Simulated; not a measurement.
## Electronic structure of SrO in real space

```xyz
8
Lattice="0.0000 0.0000 -5.1556 4.2755 0.0000 0.0000 0.0000 -7.4053 0.0000" Properties=species:S:1:pos:R:3 pbc="T T T"
Sr    0.0000   -4.9369    0.0000
Sr    2.1377   -1.2342    0.0000
Sr    2.1377   -6.1711   -2.5778
Sr    0.0000   -2.4684   -2.5778
O     0.0000   -4.7869   -2.5843
O     2.1377   -1.0842   -2.5843
O     2.1377   -6.0211   -0.0065
O     0.0000   -2.3185   -0.0065
```

Space group Cm; a structure from a database of computed crystals, not necessarily the ambient phase; changed on purpose from its base cell (all O atoms moved +0.150 Å, as atom 3 along Cartesian [0 1 0]); not relaxed (largest force 0.9 eV/Å).

Level of theory: DFT PBE, scalar-relativistic, plane waves, PAW.

Core electrons are frozen (PAW), and the valence fields are smoothed inside the atomic spheres.

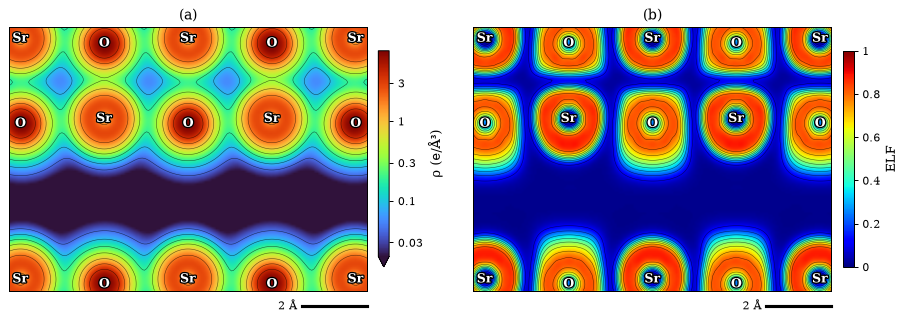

Figure 1. (a) valence electron density; (b) ELF on the (010) plane of the standardised cell.

Read the bonding off the picture.

Answer. Atoms in the plane: Sr and O. Sr–O (2.32 Å): the density is about 0.4 e/Å³ at the midpoint; the ELF peaks at about 0.85 in the valence shell of O, 0.6 Å from its nucleus, and drops to about 0.15 between the two atoms: an ionic contact with no shared pair. Sr–O (2.58 Å): ρ at the midpoint is about 0.23 e/Å³; the ELF is about 0.10 at the midpoint; a closed-shell, largely ionic contact. Sr–O (2.59 Å): ρ is about 0.23 e/Å³ halfway; the ELF peaks at about 0.80 in the valence shell of O, 0.7 Å from its nucleus, and drops to about 0.10 between the two atoms: a closed-shell, largely ionic contact. Between the atoms the lowest density in this plane is 0.009 e/Å³. The features right at Sr lie inside the PAW spheres, where the map follows smoothed inner orbitals and isn't to be read closely.

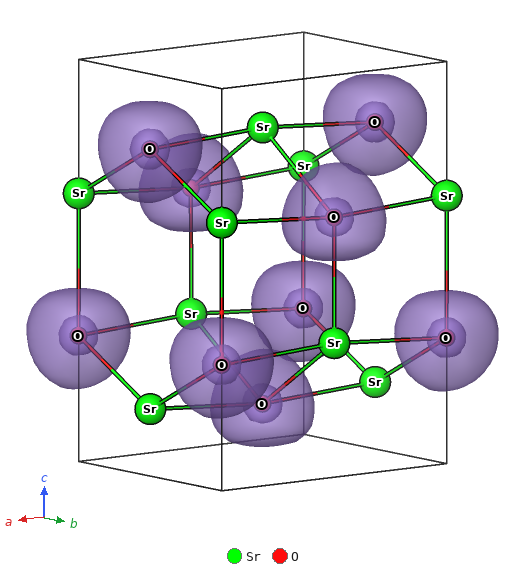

Figure 2. Isosurface of the ELF at 0.7 (purple), seen at an oblique angle. Only the valence region is drawn (cores and ρ < 0.01 e/Å³ removed). Sticks mark near contacts.

What do the ELF domains correspond to?

Answer. At this value the surface marks out four regions wrapped around O (the valence shell of each), counted in one cell of 8 atoms. Regions shared between cells count once. Profiles from the grid: Sr–O (2.40 Å): the ELF peaks at about 0.85 in the valence shell of O, 0.6 Å from its nucleus, and drops to about 0.10 between the two atoms; a largely ionic contact.

Does the calculation give a band gap?

Answer. It is gapped, with a Kohn–Sham gap of 2.7 eV on the k-point mesh (the band edges may lie off the mesh, which would make the gap smaller).

Timing: the PBE single point behind this (4 atoms in its input) needed 33 s of wall time on one thread of Arm Neoverse N1, with a peak memory of 0.44 GiB. Command: `dft run input.yaml --threads 1 --pin off --max-ram 1228MiB --backend cpu --events-out ev --progress --plain --runs-dir out`. The host was shared with other jobs. The program was a development build.
